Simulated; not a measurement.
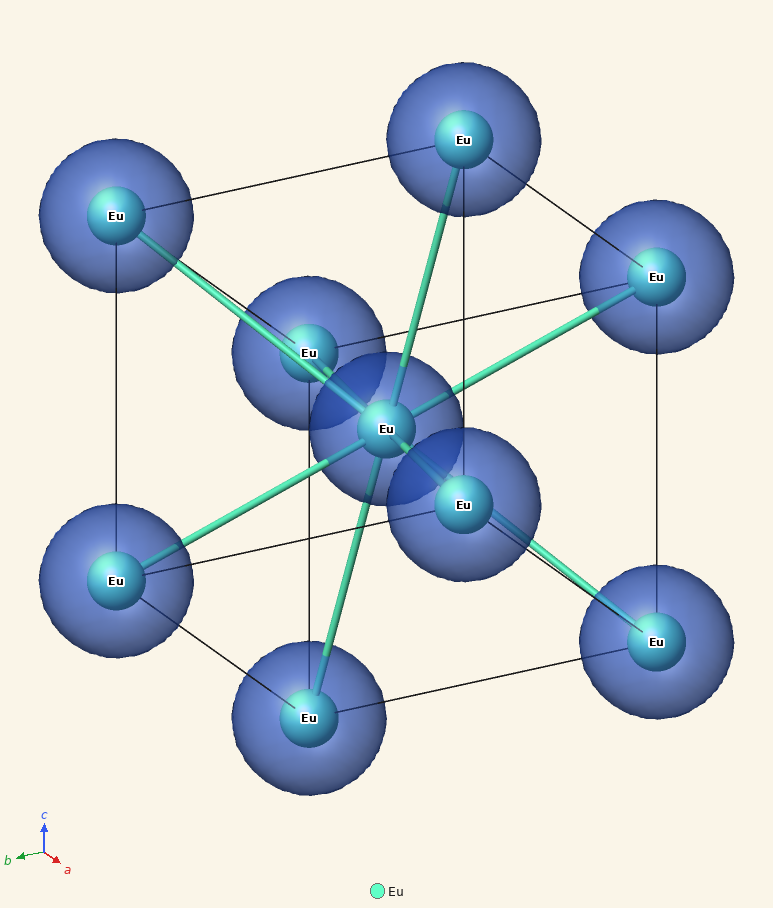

Eu. Isosurfaces of the magnetisation density (up minus down) at +0.3 (blue) and −0.3 e/Å³ (red), seen at an oblique angle. Sticks mark near contacts.

Space group Im-3m; no Hubbard U on the f states and no spin–orbit coupling; spin-polarised.

The calculation used Kohn-Sham DFT of a periodic cell, r2SCAN, built-in PAW.

The density is the valence pseudo-density of a PAW calculation; it isn't the true density close to the nuclei.

```cif
data_structure
_symmetry_space_group_name_H-M 'P 1'
_symmetry_Int_Tables_number 1
_cell_length_a 4.4517
_cell_length_b 4.4517
_cell_length_c 4.4517
_cell_angle_alpha 90.000
_cell_angle_beta 90.000
_cell_angle_gamma 90.000
_cell_volume 88.22
loop_
_atom_site_label
_atom_site_type_symbol
_atom_site_fract_x
_atom_site_fract_y
_atom_site_fract_z
_atom_site_occupancy
Eu1 Eu 0.00000 0.00000 0.00000 1
Eu2 Eu 0.50000 0.50000 0.50000 1
```

**Where is the spin, and how is it ordered?**

The largest spin moments sit on Eu: +7.3 μB (×2) in one cell of 2 atoms: parallel main moments, as the calculation's own cell holds one site of this kind. The cell of the calculation (1 atoms) carries 7.8 μB of net spin moment. Only one sign reaches the isovalue.

Run time: the r2SCAN cell relaxation behind this needed 27 s of wall time on 2 threads of Arm Neoverse V1, with a peak memory of 0.47 GiB. Command: `dft run input.yaml --threads 2 --pin off --max-ram 5632MiB --backend cpu --events-out ev --progress --plain --runs-dir out`. The host was shared with other jobs. The program was a development build.
